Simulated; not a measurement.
# TaRu (P4/mmm): convergence with smearing width

Aim: find how far smearing width must go before the results for TaRu settle, at PBE. This setting moves, with any that are tied to it; all else stays.

All numbers are computed with an electronic-structure code; they aren't measurements. Logs are shortened: lines on timing, memory, paths and dates and some standing lists are left out, and cuts for length are marked.

## 1. Starting point

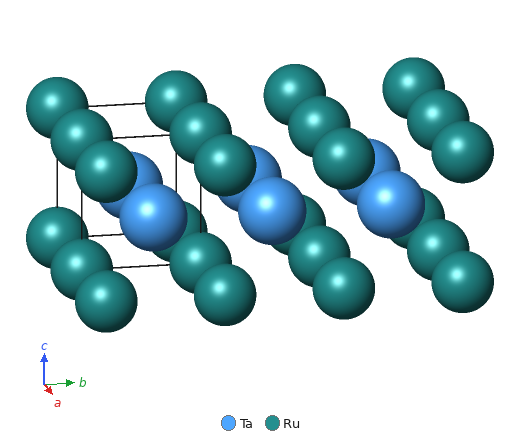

The structure, seen slightly off an axis (tantalum blue, ruthenium teal).

## 2. With smearing width 0.3 eV

File input.yaml:

```yaml
crystal:
  lattice:
    - [3.053, 0.0, 0.0]
    - [0.0, 3.053, 0.0]
    - [0.0, 0.0, 3.389]
  atoms:
    - { symbol: Ta, position: [0.5, 0.5, 0.5] }
    - { symbol: Ru, position: [0.0, 0.0, 0.0] }
kpoints:
  mp_grid: { grid: [9, 9, 8] }
scf:
  occupations: { method: fermi_dirac, width: 0.3 }
hamiltonian:
  xc: pbe
  pseudopotentials: { kind: all_electron, lapw: { basis_error: 0.001 } }
output:
  forces: true
  stress: true
  eigenvalues: true
```

Potentials or basis: all-electron LAPW, scalar-relativistic.

On the command line:

```sh
$ dft run input.yaml --threads 1 --pin off --max-ram 3072MiB --backend cpu --events-out ev --progress --plain --runs-dir out
```

Output:

```text
Warning: RAYON_NUM_THREADS=1 ignored (pool sized by the plan → 1); use --threads N
LAPW: plane waves up to 8.488 Å⁻¹, error target 1.0e-3 eV per atom; small_component_spin mean_spin; Ru in spheres of 1.339 Å, 26 of its electrons in bands, Dirac shells []; Ta in spheres of 1.405 Å, 43 of its electrons in bands, Dirac shells [] (how accurate: hamiltonian.pseudopotentials.lapw.basis_error, Limitations)
band count auto-derived: 44 (N_el = 69.0; filled up to band 35; 42 by the electrons, moments and atoms)
Engine: dft, x86_64-unknown-linux-gnu
Pseudopotentials: kind: all_electron
Pseudopotential: Ta, LAPW, valence charge 43, lapw/all_electron/scalar/gaussian/Ta, Koelling and Harmon's equation, gaussian nucleus
Pseudopotential: Ru, LAPW, valence charge 26, lapw/all_electron/scalar/gaussian/Ru, Koelling and Harmon's equation, gaussian nucleus
Functional definition: PBE
  parameter kappa = 0.804
  parameter beta = 0.06672455060314922
  exchange = pbe_x(kappa = kappa, mu = beta*pi^2/3)
  correlation = pbe_c(beta = beta)
Crystal: 2 atoms, lattice volume = 31.588 Å³
Basis set: ecut = 274.5145425493544 eV, 329 PW (Γ), exchange–correlation at level 2
Bands: 44, of which v1, the nominal top of the filled ones, is band 35 counted from 1 (34 counted from 0)
Symmetry: 16 space group operations
Space group: P4/mmm (ITA 123), of the structure as read, at distance tolerance 3.2e-5 Å
k-points: 75 of 648
[... 31 lines left out ...]
  E_band       = -6529.354780
  E_kinetic    = 602150.051773
  E_xc         = -12265.481361
  E_electrostatic = -1137749.222210  (all electrons and nuclei)
  E_smearing   = -0.519038  (= −TS)
  E_closure    = 0.000000  (closes the sum)
  E_atoms      = -547845.313447  (free atoms, spherical and without spin; not in F)
  Σ components = -547865.170836   (vs F -547865.170836, Δ=0.00e0)
  Basis errors (estimates in eV, not in F): energy 2.6e-4 per atom: plane waves 2.2e-4 (1.1e-4 summed), levels above the bands 2.4e-20, relativity 6.4e-8, radial functions 4.4e-5, core shells 9.7e-7; eigenvalues (radial functions only) 4.9e-6; not estimated: angular momenta, meshes, grids; target (lapw.basis_error) 1.0e-3; muffin-tin radii Ru 1.339 Å, Ta 1.405 Å
--- Forces (eV/Å), atoms counted from 1 ---
  atom   1  Ta    -0.00000000     0.00000000     0.00000000
  atom   2  Ru     0.00000000     0.00000000     0.00000000
  max |Σ_I F_I| component: 1.58e-30 eV/Å
--- Stress (GPa, compression-positive) ---
        5.041468       0.000000       0.000000
        0.000000       5.041468       0.000000
        0.000000       0.000000       3.589098
  P = ⅓ Tr σ = 4.5573 GPa (45.573 kbar)
--- Band table (eV; the first three rows and the last of 75) ---
  k-point 0: bands = ["-369.7820", "-369.7774", "-369.7774", "-243.8128", "-243.8001", "-243.7808", "-243.7808", "-243.7566", "-191.3474", "-191.3333", "-191.3325", "-191.3275", "-191.3275", "-47.0059", "-42.4074", "-17.0291", "-16.9554", "-16.9554", "-8.8511", "-8.7031", "-8.7031", "5.7732", "5.7784", "5.7784", "5.7843", "5.7930", "5.7930", "5.7950", "17.2720", "20.0765", "20.3155", "23.5658", "23.5658", "24.4259", "26.4076", "27.7281", "30.2993", "30.3923", "30.3923", "32.4232", "35.2346", "35.2346", "39.9195", "41.7920"]
  k-point 1: bands = ["-369.7820", "-369.7774", "-369.7774", "-243.8128", "-243.8001", "-243.7808", "-243.7808", "-243.7566", "-191.3474", "-191.3333", "-191.3325", "-191.3275", "-191.3275", "-47.0052", "-42.4073", "-17.0340", "-16.9536", "-16.9536", "-8.8806", "-8.7048", "-8.7048", "5.7714", "5.7788", "5.7788", "5.7836", "5.7931", "5.7931", "5.7945", "17.5728", "20.2804", "20.4656", "23.6113", "23.6113", "24.5075", "26.0534", "27.6767", "29.6133", "29.6133", "30.1245", "31.6078", "36.3469", "36.3469", "40.2976", "42.2058"]
  k-point 2: bands = ["-369.7820", "-369.7774", "-369.7774", "-243.8128", "-243.8001", "-243.7808", "-243.7808", "-243.7566", "-191.3474", "-191.3333", "-191.3325", "-191.3275", "-191.3275", "-47.0034", "-42.4070", "-17.0458", "-16.9495", "-16.9495", "-8.9512", "-8.7088", "-8.7088", "5.7671", "5.7799", "5.7799", "5.7820", "5.7935", "5.7936", "5.7936", "18.4140", "20.7816", "20.9022", "23.7538", "23.7538", "24.7230", "25.1654", "27.3443", "28.2785", "28.2785", "29.6922", "30.1323", "38.6542", "38.6542", "41.1744", "43.3530"]
  k-point 74: bands = ["-369.7820", "-369.7774", "-369.7774", "-243.8128", "-243.8001", "-243.7808", "-243.7808", "-243.7566", "-191.3474", "-191.3333", "-191.3325", "-191.3275", "-191.3275", "-46.9783", "-42.3632", "-17.0849", "-17.0835", "-17.0376", "-9.0995", "-9.0966", "-8.9568", "5.7727", "5.7728", "5.7755", "5.7841", "5.7900", "5.7902", "5.8053", "22.0731", "22.2513", "22.4988", "22.9855", "23.3027", "23.3322", "25.5404", "26.3327", "29.6653", "30.7400", "33.7937", "33.8319", "35.6348", "35.9486", "36.2269", "38.4367"]
```

It took 76 s on 1 thread of Intel Xeon at 2.50GHz (Skylake/Cascade Lake), shared host; peak memory 0.5 GiB.

What came out:

```
Free energy            : -547865.1708 eV
Pressure               : 4.6 GPa
Band gap on the k mesh : none (metal or under the smearing width)
```

## 3. With smearing width 0.2 eV

input.yaml: that of step 2 with these lines changed.

```diff
@@ -11,3 +11,3 @@
 scf:
-  occupations: { method: fermi_dirac, width: 0.3 }
+  occupations: { method: fermi_dirac, width: 0.2 }
 hamiltonian:
```

Potentials or basis: all-electron LAPW, scalar-relativistic.

On the command line:

```sh
$ dft run input.yaml --threads 1 --pin off --max-ram 3072MiB --backend cpu --events-out ev --progress --plain --runs-dir out
```

Wall time 81 s (1 thread of Intel Xeon at 2.50GHz (Skylake/Cascade Lake), shared host); peak memory 0.5 GiB.

What came out:

```
Free energy            : -547865.0240 eV
Pressure               : 3.8 GPa
Band gap on the k mesh : none (metal or under the smearing width)
```

## 4. With smearing width 0.15 eV

input.yaml: that of step 3 with these lines changed.

```diff
@@ -11,3 +11,3 @@
 scf:
-  occupations: { method: fermi_dirac, width: 0.2 }
+  occupations: { method: fermi_dirac, width: 0.15 }
 hamiltonian:
```

On the command line:

```sh
$ dft run input.yaml --threads 1 --pin off --max-ram 3072MiB --backend cpu --events-out ev --progress --plain --runs-dir out
```

Run time: 78 s. Hardware: 1 thread of Intel Xeon at 2.50GHz (Skylake/Cascade Lake), shared host; peak memory 0.49 GiB.

Results:

```yaml
Free_energy: -547864.9701 eV
Pressure: 3.6 GPa
Band_gap_on_the_k_mesh: none (metal or under the smearing width)
```

## 5. With smearing width 0.1 eV

input.yaml: that of step 4 with these lines changed.

```diff
@@ -11,3 +11,3 @@
 scf:
-  occupations: { method: fermi_dirac, width: 0.15 }
+  occupations: { method: fermi_dirac, width: 0.1 }
 hamiltonian:
```

On the command line:

```sh
$ dft run input.yaml --threads 1 --pin off --max-ram 3072MiB --backend cpu --events-out ev --progress --plain --runs-dir out
```

Run time: 76 s. Hardware: 1 thread of Intel Xeon at 2.50GHz (Skylake/Cascade Lake), shared host; peak memory 0.49 GiB.

Results:

```yaml
Free_energy: -547864.9291 eV
Pressure: 3.4 GPa
Band_gap_on_the_k_mesh: none (metal or under the smearing width)
```

## 6. With smearing width 0.05 eV

input.yaml: that of step 5 with these lines changed.

```diff
@@ -11,3 +11,3 @@
 scf:
-  occupations: { method: fermi_dirac, width: 0.1 }
+  occupations: { method: fermi_dirac, width: 0.05 }
 hamiltonian:
```

Potentials or basis: all-electron LAPW, scalar-relativistic.

On the command line:

```sh
$ dft run input.yaml --threads 1 --pin off --max-ram 3072MiB --backend cpu --events-out ev --progress --plain --runs-dir out
```

Wall time 70 s (1 thread of Intel Xeon at 2.50GHz (Skylake/Cascade Lake), shared host); peak memory 0.49 GiB.

What came out:

* Free energy: -547864.9010 eV
* Pressure: 3.4 GPa
* Band gap on the k mesh: none (metal or under the smearing width)

## 7. With smearing width 0.025 eV

input.yaml: that of step 6 with these lines changed.

```diff
@@ -11,3 +11,3 @@
 scf:
-  occupations: { method: fermi_dirac, width: 0.05 }
+  occupations: { method: fermi_dirac, width: 0.025 }
 hamiltonian:
```

On the command line:

```sh
$ dft run input.yaml --threads 1 --pin off --max-ram 3072MiB --backend cpu --events-out ev --progress --plain --runs-dir out
```

Wall time 73 s (1 thread of Intel Xeon at 2.50GHz (Skylake/Cascade Lake), shared host); peak memory 0.49 GiB.

The run converged. Its results:

* Free energy: -547864.8926 eV
* Pressure: 3.4 GPa
* Band gap on the k mesh: none (metal or under the smearing width)

## 8. With smearing width 0.01 eV

input.yaml: that of step 7 with these lines changed.

```diff
@@ -11,3 +11,3 @@
 scf:
-  occupations: { method: fermi_dirac, width: 0.025 }
+  occupations: { method: fermi_dirac, width: 0.01 }
 hamiltonian:
```

On the command line:

```sh
$ dft run input.yaml --threads 1 --pin off --max-ram 3072MiB --backend cpu --events-out ev --progress --plain --runs-dir out
```

Wall time 75 s (1 thread of Intel Xeon at 2.50GHz (Skylake/Cascade Lake), shared host); peak memory 0.49 GiB.

The run converged. Its results:

* Free energy: -547864.8901 eV
* Pressure: 3.4 GPa
* Band gap on the k mesh: none (metal or under the smearing width)

## 9. The series at a glance

```
smearing width  energy less the tightest run, at zero smearing (meV/atom)  pressure (GPa)  SCF cycles  CPU time (s)  peak memory (GiB)
        0.3 eV                                                     -10.87            4.56          13            76                0.5
        0.2 eV                                                      -6.79            3.84          13            81                0.5
       0.15 eV                                                      -4.67            3.60          13            78               0.49
        0.1 eV                                                      -2.46            3.45          12            76               0.49
       0.05 eV                                                      -0.42            3.37          12            70               0.49
      0.025 eV                                                       0.01            3.37          12            73               0.49
       0.01 eV                                                       0.00            3.36          12            75               0.49
```

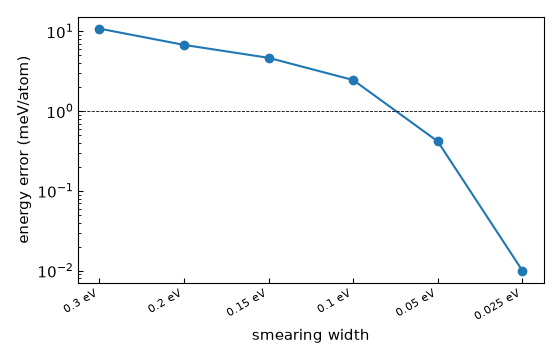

Size of the energy error against the tightest run, which is left out; errors under 0.01 meV/atom are drawn at 0.01, and the dashed line marks 1 meV/atom.

Against the tightest run, the energy stays within 1 meV/atom from 0.05 eV on; the pressure stays within 0.1 GPa from 0.1 eV on. Narrower smearing needs a denser k mesh, so at a fixed mesh the narrowest width isn't the most accurate. The tightest run that finished is the yardstick and may itself not be fully converged.
